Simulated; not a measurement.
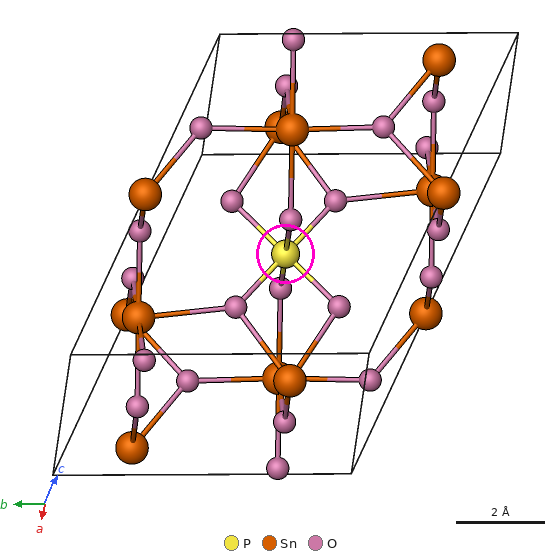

An orthographic ball-and-stick view of the structure, from a general direction. The outline marks the supercell. The host is SnO$_{2}$, in a cell of 24 sites, and the cell is neutral. A ring marks the defect's site.

> Spot the defect.

Phosphorus on a tin site (a substitutional impurity). It is bonded to six O in a distorted octahedral arrangement at about 1.8 to 1.9 Å.

Electronic-structure method: DFT PBE, scalar-relativistic, plane waves, PAW. Parameters: E_cut = 420 eV, Brillouin-zone sampling on a 3×3×3 mesh, Gaussian smearing of 0.02 eV, collinear spins.

> Does the calculation give a net moment?

No net moment.

The atoms were relaxed in the host's cell with DFT PBE, scalar-relativistic, plane waves, PAW.

The PBE relaxation behind this (24 atoms in its input) took 55 s of wall time on 8 threads of Arm Neoverse V2, with a peak memory of 1.8 GiB. The machine was shared with other jobs. The program was a development build.
